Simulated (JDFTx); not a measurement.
Geometry relaxation of KMgF3 (part 1 of 2)

- system: KMgF3 (Pm-3m, 5 atoms in the cell)
- method: Kohn-Sham DFT of a periodic cell, PBEsol, PseudoDojo-SR-PBEsol-0.4.1-standard, no spin polarisation (JDFTx 1.7.0 (patched build))

The structure derives from an entry of the Crystallography Open Database.

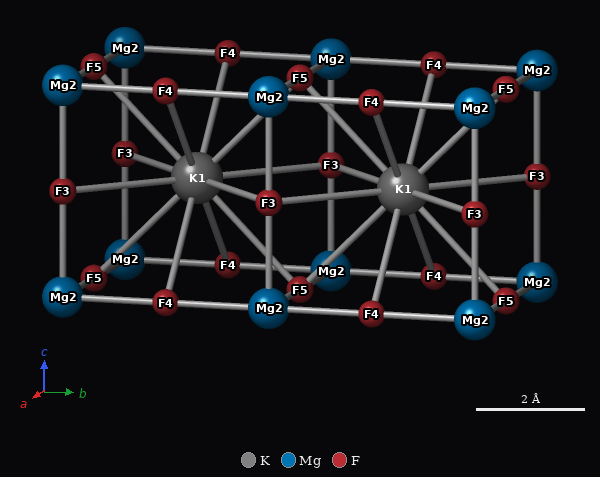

**Figure 1.** The structure as given in the input (ball-and-stick view of the cell of the calculation, repeated 1 × 2 × 1, seen slightly off an axis; atoms are numbered from 1 in the order of the input). An atom can appear more than once, as a periodic image.

## Input
```
lattice \
    7.5322593601     0.0000000000     0.0000000000 \
    0.0000000000     7.5322593601     0.0000000000 \
    0.0000000000     0.0000000000     7.5322593601
coords-type Lattice
ion K      0.5000000000     0.5000000000     0.5000000000 1
ion Mg     0.0000000000     0.0000000000     0.0000000000 1
ion F      0.0000000000     0.0000000000     0.5000000000 1
ion F      0.0000000000     0.5000000000     0.0000000000 1
ion F      0.5000000000     0.0000000000     0.0000000000 1

ion-species pseudo/K.upf
ion-species pseudo/Mg.upf
ion-species pseudo/F.upf
elec-cutoff 42 336
elec-ex-corr gga-PBEsol
kpoint-folding 7 7 7
elec-smearing Fermi 0.0018374661
elec-n-bands 27
electronic-SCF nIterations 100 energyDiffThreshold 1e-09
electronic-minimize nIterations 30 energyDiffThreshold 1e-7
forces-output-coords Cartesian
lattice-minimize nIterations 40 energyDiffThreshold 1e-6

dump-name run.$VAR
dump End Ecomponents EigStats BandEigs Kpoints Forces Stress
```

Launch command:
```bash
jdftx -c 2 -i KMgF3.in -o KMgF3.out
```

## The program's output
```
*************** JDFTx 1.7.0 (patched build) ***************

Input parsed successfully to the following command list (including defaults):
[... the input with its defaults ...]

---------- Setting up symmetries ----------

Found 48 point-group symmetries of the bravais lattice
Found 48 space-group symmetries with basis
Applied RMS atom displacement 0 bohrs to make symmetries exact.

---------- Initializing the Grid ----------
R =
[      7.53226            0            0  ]
[            0      7.53226            0  ]
[            0            0      7.53226  ]
unit cell volume = 427.342
G =
[    0.83417          0          0  ]
[          0    0.83417          0  ]
[          0          0    0.83417  ]
Minimum fftbox size, Smin = [  64  64  64  ]
Chosen fftbox size, S = [  64  64  64  ]

---------- Initializing tighter grid for wavefunction operations ----------
R =
[      7.53226            0            0  ]
[            0      7.53226            0  ]
[            0            0      7.53226  ]
unit cell volume = 427.342
G =
[    0.83417          0          0  ]
[          0    0.83417          0  ]
[          0          0    0.83417  ]
Minimum fftbox size, Smin = [  44  44  44  ]
Chosen fftbox size, S = [  48  48  48  ]

---------- Exchange Correlation functional ----------
Initalized PBEsol GGA exchange.
Initalized PBEsol GGA correlation.

---------- Setting up pseudopotentials ----------
Width of ionic core gaussian charges (only for fluid interactions / plotting) set to 0

Reading pseudopotential file 'pseudo/K.upf':
  'K' pseudopotential, 'PBESOL' functional
  Generated using ONCVPSP code by D. R. Hamann
  9 valence electrons, 3 orbitals, 6 projectors, 1001 radial grid points, with lMax = 2
    3S    l: 0   occupation:  2.0   eigenvalue: -1.296039
    3P    l: 1   occupation:  6.0   eigenvalue: -0.690783
    4S    l: 0   occupation:  1.0   eigenvalue: -0.084574
  WARNING: large normalization error in atomic orbital 2s (integral: 0.981092).
  Core radius for overlap checks: 1.56 bohrs.

Reading pseudopotential file 'pseudo/Mg.upf':
  'Mg' pseudopotential, 'PBESOL' functional
  Generated using ONCVPSP code by D. R. Hamann
  10 valence electrons, 3 orbitals, 4 projectors, 1001 radial grid points, with lMax = 1
    2S    l: 0   occupation:  2.0   eigenvalue: -2.925002
    2P    l: 1   occupation:  6.0   eigenvalue: -1.710720
    3S    l: 0   occupation:  2.0   eigenvalue: -0.171965
  Core radius for overlap checks: 1.50 bohrs.

Reading pseudopotential file 'pseudo/F.upf':
  'F' pseudopotential, 'PBESOL' functional
  Generated using ONCVPSP code by D. R. Hamann
  7 valence electrons, 2 orbitals, 5 projectors, 832 radial grid points, with lMax = 2
    2S    l: 0   occupation:  2.0   eigenvalue: -1.092210
    2P    l: 1   occupation:  5.0   eigenvalue: -0.406148
  Core radius for overlap checks: 1.56 bohrs.

Initialized 3 species with 5 total atoms.

Folded 1 k-points by 7x7x7 to 343 k-points.

---------- Setting up k-points, bands, fillings ----------
Reduced to 20 k-points under symmetry.
Computing the number of bands and number of electrons
Calculating initial fillings.
nElectrons:  40.000000   nBands: 27   nStates: 20

----- Setting up reduced wavefunction bases (one per k-point) -----
average nbasis = 5556.854 , ideal nbasis = 5555.763

---------- Setting up ewald sum ----------
Optimum gaussian width for ewald sums = 2.297949 bohr.
Real space sum over 729 unit cells with max indices [  4  4  4  ]
Reciprocal space sum over 2197 terms with max indices [  6  6  6  ]

---------- Allocating electronic variables ----------
Initializing wave functions:  linear combination of atomic orbitals
Note: number of bands (27) exceeds available atomic orbitals (22)
K pseudo-atom occupations:   s ( 2 1 )  p ( 6 )
Mg pseudo-atom occupations:   s ( 2 2 )  p ( 6 )
F pseudo-atom occupations:   s ( 2 )  p ( 5 )
	FillingsUpdate:  mu: +0.347395838  nElectrons: 40.000000
LCAOMinimize: Iter:   0  F: -159.6789121455882992  |grad|_K:  4.737e-03  alpha:  1.000e+00
	FillingsUpdate:  mu: +0.246182026  nElectrons: 40.000000
LCAOMinimize: Iter:   1  F: -159.7934735965920368  |grad|_K:  4.274e-04  alpha:  5.607e-01  linmin: -2.533e-01  cgtest:  8.277e-01
LCAOMinimize: Encountered beta<0, resetting CG.
[... 6 lines of inner loops ...]
LCAOMinimize: Iter:   4  F: -159.7942397070295613  |grad|_K:  7.300e-07  alpha:  5.893e-01  linmin: -7.895e-07  cgtest: -8.778e-05
	FillingsUpdate:  mu: +0.237030313  nElectrons: 40.000000
LCAOMinimize: Iter:   5  F: -159.7942397103294354  |grad|_K:  6.102e-08  alpha:  8.495e-01  linmin: -9.307e-05  cgtest:  9.529e-04
LCAOMinimize: Converged (|Delta F|<1.000000e-06 for 2 iters).

--------- Lattice Minimization ---------

-------- Electronic minimization -----------
Will mix electronic density at each iteration.
	FillingsUpdate:  mu: +0.237030313  nElectrons: 40.000000
	FillingsUpdate:  mu: +0.230178812  nElectrons: 40.000000
SCF: Cycle:  0   F: -159.851059299750773   dF: -5.682e-02   |Residual|: 3.986e-01   |deigs|: 1.550e-01
	FillingsUpdate:  mu: +0.152012895  nElectrons: 40.000000
SCF: Cycle:  1   F: -159.962672538833573   dF: -1.116e-01   |Residual|: 2.563e-02   |deigs|: 5.282e-02
	FillingsUpdate:  mu: +0.153994802  nElectrons: 40.000000
SCF: Cycle:  2   F: -159.963268428396617   dF: -5.959e-04   |Residual|: 1.649e-02   |deigs|: 7.404e-03
	FillingsUpdate:  mu: +0.157026407  nElectrons: 40.000000
SCF: Cycle:  3   F: -159.963403830158882   dF: -1.354e-04   |Residual|: 7.195e-03   |deigs|: 5.845e-03
	FillingsUpdate:  mu: +0.155882704  nElectrons: 40.000000
SCF: Cycle:  4   F: -159.963447442414918   dF: -4.361e-05   |Residual|: 1.839e-03   |deigs|: 2.182e-03
	FillingsUpdate:  mu: +0.155958183  nElectrons: 40.000000
SCF: Cycle:  5   F: -159.963450565407754   dF: -3.123e-06   |Residual|: 1.056e-03   |deigs|: 8.155e-04
	FillingsUpdate:  mu: +0.156137779  nElectrons: 40.000000
SCF: Cycle:  6   F: -159.963452157952645   dF: -1.593e-06   |Residual|: 3.794e-04   |deigs|: 4.777e-04
	FillingsUpdate:  mu: +0.156255563  nElectrons: 40.000000
SCF: Cycle:  7   F: -159.963452657204527   dF: -4.993e-07   |Residual|: 1.607e-04   |deigs|: 3.362e-04
	FillingsUpdate:  mu: +0.156222326  nElectrons: 40.000000
SCF: Cycle:  8   F: -159.963452839153774   dF: -1.819e-07   |Residual|: 4.773e-05   |deigs|: 2.511e-04
	FillingsUpdate:  mu: +0.156220877  nElectrons: 40.000000
SCF: Cycle:  9   F: -159.963452912975242   dF: -7.382e-08   |Residual|: 6.586e-05   |deigs|: 1.887e-04
	FillingsUpdate:  mu: +0.156231433  nElectrons: 40.000000
SCF: Cycle: 10   F: -159.963452946523603   dF: -3.355e-08   |Residual|: 3.116e-05   |deigs|: 1.639e-04
	FillingsUpdate:  mu: +0.156236777  nElectrons: 40.000000
SCF: Cycle: 11   F: -159.963452959723043   dF: -1.320e-08   |Residual|: 8.426e-06   |deigs|: 1.404e-04
	FillingsUpdate:  mu: +0.156243269  nElectrons: 40.000000
SCF: Cycle: 12   F: -159.963452965816174   dF: -6.093e-09   |Residual|: 2.305e-05   |deigs|: 1.922e-04
	FillingsUpdate:  mu: +0.156237113  nElectrons: 40.000000
SCF: Cycle: 13   F: -159.963452968483693   dF: -2.668e-09   |Residual|: 7.133e-06   |deigs|: 1.555e-04
	FillingsUpdate:  mu: +0.156237093  nElectrons: 40.000000
SCF: Cycle: 14   F: -159.963452969348396   dF: -8.647e-10   |Residual|: 9.950e-06   |deigs|: 1.004e-04
	FillingsUpdate:  mu: +0.156239732  nElectrons: 40.000000
SCF: Cycle: 15   F: -159.963452969891819   dF: -5.434e-10   |Residual|: 2.364e-06   |deigs|: 2.689e-04
SCF: Converged (|Delta E|<1.000000e-09 for 2 iters).

Setting wave functions to eigenvectors of Hamiltonian
# Lattice vectors:
R =
[      7.53226            0            0  ]
[            0      7.53226            0  ]
[            0            0      7.53226  ]
unit cell volume = 427.342

# Strain tensor in Cartesian coordinates:
[            0            0            0  ]
[            0            0            0  ]
[            0            0            0  ]

# Stress tensor in Cartesian coordinates [Eh/a0^3]:
[ -4.74824e-06            0            0  ]
[            0 -4.74824e-06            0  ]
[            0            0 -4.74824e-06  ]

# Ionic positions in lattice coordinates:
ion K   0.500000000000000   0.500000000000000   0.500000000000000 1
ion Mg   0.000000000000000   0.000000000000000   0.000000000000000 1
ion F   0.000000000000000   0.000000000000000   0.500000000000000 1
ion F   0.000000000000000   0.500000000000000   0.000000000000000 1
ion F   0.500000000000000   0.000000000000000   0.000000000000000 1

# Forces in Cartesian coordinates:
force K   0.000000000000000  -0.000000000000000  -0.000000000000000 1
force Mg   0.000000000000000   0.000000000000000  -0.000000000000000 1
force F  -0.000000000000000   0.000000000000000  -0.000000000000000 1
force F  -0.000000000000000  -0.000000000000000   0.000000000000000 1
force F  -0.000000000000000  -0.000000000000000   0.000000000000000 1

# Energy components:
   Eewald =     -100.0183353436229794
       EH =       49.1185620940003744
     Eloc =     -152.9266282533304206
      Enl =      -21.8487410671628446
      Exc =      -30.5914556244715783
 Exc_core =        3.3653483633655457
       KE =       92.9377968613300851
-------------------------------------
     Etot =     -159.9634529698918186
       TS =        0.0000000000000016
-------------------------------------
        F =     -159.9634529698918186

LatticeMinimize: Iter:   0  F: -159.963452969891819  |grad|_K:  4.666e-04

#--- Lowdin population analysis ---
# oxidation-state K +0.803
# oxidation-state Mg +1.656
# oxidation-state F -0.756 -0.756 -0.756

-------- Electronic minimization -----------
Will mix electronic density at each iteration.
	FillingsUpdate:  mu: +0.156239732  nElectrons: 40.000000
	FillingsUpdate:  mu: +0.156216718  nElectrons: 40.000000
SCF: Cycle:  0   F: -159.963453178450976   dF: -1.599e-08   |Residual|: 6.097e-05   |deigs|: 1.646e-04
	FillingsUpdate:  mu: +0.156204782  nElectrons: 40.000000
SCF: Cycle:  1   F: -159.963453181094167   dF: -2.643e-09   |Residual|: 1.877e-05   |deigs|: 1.002e-04
	FillingsUpdate:  mu: +0.156200946  nElectrons: 40.000000
SCF: Cycle:  2   F: -159.963453181361217   dF: -2.671e-10   |Residual|: 9.054e-06   |deigs|: 8.310e-05
	FillingsUpdate:  mu: +0.156203598  nElectrons: 40.000000
SCF: Cycle:  3   F: -159.963453181431589   dF: -7.037e-11   |Residual|: 3.056e-06   |deigs|: 7.584e-05
SCF: Converged (|Delta E|<1.000000e-09 for 2 iters).

Setting wave functions to eigenvectors of Hamiltonian
LatticeMinimize: 	Wolfe criterion not satisfied: alpha: 1  (E-E0)/|gdotd0|: -0.971636  gdotd/gdotd0: 0.9409 (taking cubic step)

-------- Electronic minimization -----------
Will mix electronic density at each iteration.
	FillingsUpdate:  mu: +0.156203598  nElectrons: 40.000000
	FillingsUpdate:  mu: +0.156156964  nElectrons: 40.000000
SCF: Cycle:  0   F: -159.963453553238992   dF: -6.152e-08   |Residual|: 1.338e-04   |deigs|: 6.578e-05
	FillingsUpdate:  mu: +0.156131162  nElectrons: 40.000000
SCF: Cycle:  1   F: -159.963453565757106   dF: -1.252e-08   |Residual|: 2.778e-05   |deigs|: 7.237e-05
	FillingsUpdate:  mu: +0.156126636  nElectrons: 40.000000
SCF: Cycle:  2   F: -159.963453566437011   dF: -6.799e-10   |Residual|: 1.207e-05   |deigs|: 6.229e-05
	FillingsUpdate:  mu: +0.156129847  nElectrons: 40.000000
SCF: Cycle:  3   F: -159.963453566551209   dF: -1.142e-10   |Residual|: 2.730e-06   |deigs|: 5.685e-05
SCF: Converged (|Delta E|<1.000000e-09 for 2 iters).

Setting wave functions to eigenvectors of Hamiltonian
# Lattice vectors:
R =
[      7.53307            0            0  ]
[            0      7.53307            0  ]
[            0            0      7.53307  ]
unit cell volume = 427.48

# Strain tensor in Cartesian coordinates:
[  0.000107298            0            0  ]
[            0  0.000107298            0  ]
[            0            0  0.000107298  ]

# Stress tensor in Cartesian coordinates [Eh/a0^3]:
[  -3.8942e-06            0            0  ]
[            0  -3.8942e-06            0  ]
[            0            0  -3.8942e-06  ]

# Ionic positions in lattice coordinates:
ion K   0.500000000000000   0.500000000000000   0.500000000000000 1
ion Mg   0.000000000000000   0.000000000000000   0.000000000000000 1
ion F  -0.000000000000000   0.000000000000000   0.500000000000000 1
ion F  -0.000000000000000   0.500000000000000  -0.000000000000000 1
ion F   0.500000000000000  -0.000000000000000  -0.000000000000000 1

# Forces in Cartesian coordinates:
force K  -0.000000000000000   0.000000000000000   0.000000000000000 1
force Mg  -0.000000000000000  -0.000000000000000   0.000000000000000 1
force F  -0.000000000000000   0.000000000000000  -0.000000000000000 1
force F   0.000000000000000  -0.000000000000000  -0.000000000000000 1
force F  -0.000000000000000   0.000000000000000   0.000000000000000 1

# Energy components:
   Eewald =     -100.0076047718853260
       EH =       49.1245209457550231
     Eloc =     -152.9428271798928733
      Enl =      -21.8485378290725016
      Exc =      -30.5911927023769898
 Exc_core =        3.3653483678177403
       KE =       92.9368396031037065
-------------------------------------
     Etot =     -159.9634535665512090
       TS =        0.0000000000000016
-------------------------------------
        F =     -159.9634535665512090

LatticeMinimize: Iter:   1  F: -159.963453566551209  |grad|_K:  3.828e-04  alpha:  3.000e+00  linmin: -1.000e+00

#--- Lowdin population analysis ---
# oxidation-state K +0.803
# oxidation-state Mg +1.656
# oxidation-state F -0.756 -0.756 -0.756

-------- Electronic minimization -----------
Will mix electronic density at each iteration.
	FillingsUpdate:  mu: +0.156129847  nElectrons: 40.000000
	FillingsUpdate:  mu: +0.155822947  nElectrons: 40.000000
SCF: Cycle:  0   F: -159.963454214313458   dF: -2.744e-06   |Residual|: 9.592e-04   |deigs|: 1.418e-04
	FillingsUpdate:  mu: +0.155638007  nElectrons: 40.000000
SCF: Cycle:  1   F: -159.963454834409731   dF: -6.201e-07   |Residual|: 1.558e-04   |deigs|: 1.401e-04
	FillingsUpdate:  mu: +0.155616122  nElectrons: 40.000000
SCF: Cycle:  2   F: -159.963454860114211   dF: -2.570e-08   |Residual|: 6.395e-05   |deigs|: 5.494e-05
	FillingsUpdate:  mu: +0.155632155  nElectrons: 40.000000
SCF: Cycle:  3   F: -159.963454864198752   dF: -4.085e-09   |Residual|: 1.357e-05   |deigs|: 4.229e-05
	FillingsUpdate:  mu: +0.155635780  nElectrons: 40.000000
SCF: Cycle:  4   F: -159.963454864525687   dF: -3.269e-10   |Residual|: 9.733e-06   |deigs|: 4.014e-05
	FillingsUpdate:  mu: +0.155631782  nElectrons: 40.000000
SCF: Cycle:  5   F: -159.963454864552148   dF: -2.646e-11   |Residual|: 1.449e-05   |deigs|: 5.419e-05
SCF: Converged (|Delta E|<1.000000e-09 for 2 iters).

Setting wave functions to eigenvectors of Hamiltonian
# Lattice vectors:
R =
[       7.5367            0            0  ]
[            0       7.5367            0  ]
[            0            0       7.5367  ]
unit cell volume = 428.098

# Strain tensor in Cartesian coordinates:
[  0.000588973            0            0  ]
[            0  0.000588973            0  ]
[            0            0  0.000588973  ]

# Stress tensor in Cartesian coordinates [Eh/a0^3]:
[ -5.07466e-08            0            0  ]
[            0 -5.07466e-08            0  ]
[            0            0 -5.07466e-08  ]

# Ionic positions in lattice coordinates:
ion K   0.500000000000000   0.500000000000000   0.500000000000000 1
ion Mg  -0.000000000000000   0.000000000000000   0.000000000000000 1
ion F  -0.000000000000000   0.000000000000000   0.500000000000000 1
ion F   0.000000000000000   0.500000000000000  -0.000000000000000 1
ion F   0.500000000000000  -0.000000000000000  -0.000000000000000 1

# Forces in Cartesian coordinates:
force K  -0.000000000000000  -0.000000000000000  -0.000000000000000 1
force Mg   0.000000000000000  -0.000000000000000   0.000000000000000 1
force F   0.000000000000000  -0.000000000000000  -0.000000000000000 1
force F   0.000000000000000  -0.000000000000000   0.000000000000000 1
force F  -0.000000000000000  -0.000000000000000  -0.000000000000000 1
```
